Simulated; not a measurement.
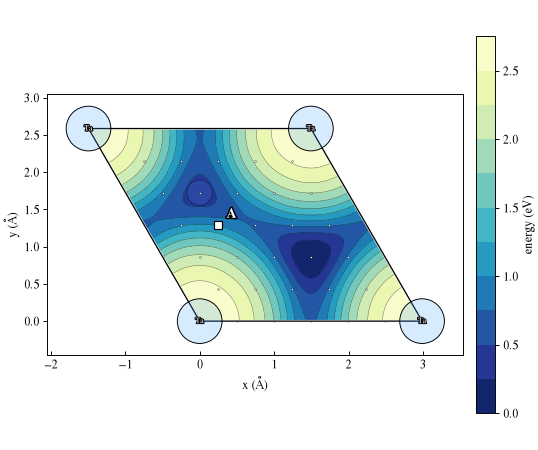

O on a Ta(111) slab cut from the Fm-3m phase, its upper half relaxed before the scan (12 atoms of substrate and one adsorbate in a 2 × 2 cell). O is moved over the surface cell; relaxed at each place: the height of the adsorbate's atoms; substrate rigid; the origin of the map has the adsorbate above Ta9. Places are given modulo a cell vector. The map is drawn in real space over the plane of the surface. The scan uses a 6 × 6 grid; 10 points were computed and 26 follow by symmetry. Places are given in fractions of the 1 × 1 surface cell. All energies are given in eV relative to the lowest grid point. Theory: DFT PBE, scalar-relativistic, plane waves, PAW. Settings: cutoff 420 eV, k-mesh 6×6×1, gaussian smearing 0.1 eV, no spin polarisation.

Drawn: filled contours, dots at the grid points, labelled circles for the atoms of the top layer and small ones for the second layer, the outline of one cell of the plane, the point A. Between grid points the surface is interpolated.

Q: Is A at rest? If not, where is it pushed?

A: A, at (2/6, 3/6) of the cell vectors, is not a stationary point. The computed force is 2.5 eV/Å in the plane, pointing up in the picture (components 0.5 and 2.4 eV/Å).

PAW datasets: the set soft_1.

A run of the calculation behind this (13 atoms in its input) took 6.1 min of wall time on 4 threads of Intel Xeon 6975P-C (Granite Rapids). Command: `dft run input.yaml --threads 4 --pin off --max-ram 12288MiB --backend cpu --events-out ev --progress --plain --runs-dir out`. The host was shared with other jobs. The program was a development build.
